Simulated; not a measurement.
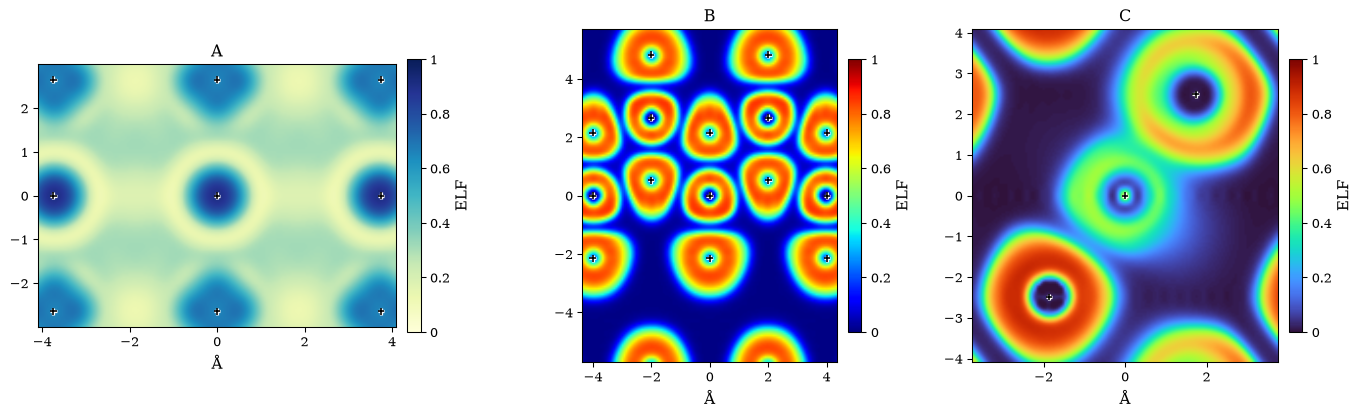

The ELF of 3 systems, each on a plane through atoms (crosses mark nuclei in the plane).

These are results of an electronic-structure code, DFT r2SCAN, scalar-relativistic, plane waves, PAW, not measurements.

System 1: MnPt$_{3}$, the (110) plane of the conventional cell. Space group Pm-3m; changed on purpose from its base cell (volume × 0.88); computed pressure about 41 GPa in this cell; spin-polarised.

```
Mn Pt
1.0
     3.74605    0.00000    0.00000
     0.00000    3.74605    0.00000
     0.00000    0.00000    3.74605
Mn Pt
1 3
Direct
  0.00000 0.00000 0.00000
  0.00000 0.50000 0.50000
  0.50000 0.00000 0.50000
  0.50000 0.50000 0.00000
```

System 2: BiTeBr, the (110) plane of the conventional cell. Space group P3m1; a structure from a database of computed crystals, not necessarily the ambient phase.

```xyz
3
Lattice="4.3096 0.0000 0.0000 -2.1548 3.7322 0.0000 0.0000 0.0000 6.8078" Properties=species:S:1:pos:R:3 pbc="T T T"
Bi    0.0000    0.0000    0.0453
Te    0.0000    2.4882    1.7749
Br    2.1548    1.2441    4.9877
```

System 3: ZrO$_{2}$, the (010) plane of the conventional cell. Space group I4₁/amd; a structure from a database of computed crystals, not necessarily the ambient phase.

> Which map belongs to which system?

Panel A is system 1, MnPt$_{3}$: the plane holds Mn and Pt. Mn–Pt (2.65 Å): the ELF is about 0.30 at the midpoint; no localised pair shows between them. Panel B is system 3, ZrO$_{2}$: the plane holds Zr and O. Zr–O (2.07 Å): the ELF peaks at about 0.85 in the valence shell of O, 0.6 Å from its nucleus, and drops to about 0.20 between the two atoms: no shared electron pair shows on this line. Panel C is system 2, BiTeBr: the plane holds Bi, Te and Br. Bi–Te (3.03 Å): the ELF peaks at about 0.70 in the valence shell of Te, 1.3 Å from its nucleus, and drops to about 0.35 between the two atoms.

Wall-clock times: r2SCAN single point (2 runs, 4 to 12 atoms), 34 s to 3.1 min each; r2SCAN relaxation (3 atoms), 2.5 min. They ran on one thread of Arm Neoverse V1 or Intel Xeon at 2.5 GHz (Skylake/Cascade Lake). Launch command: `dft run input.yaml --threads 1 --pin off --max-ram 2560MiB --backend cpu --events-out ev --progress --plain --runs-dir out`. This isn't a like-for-like benchmark. The hosts were shared with other jobs. The program was a development build.
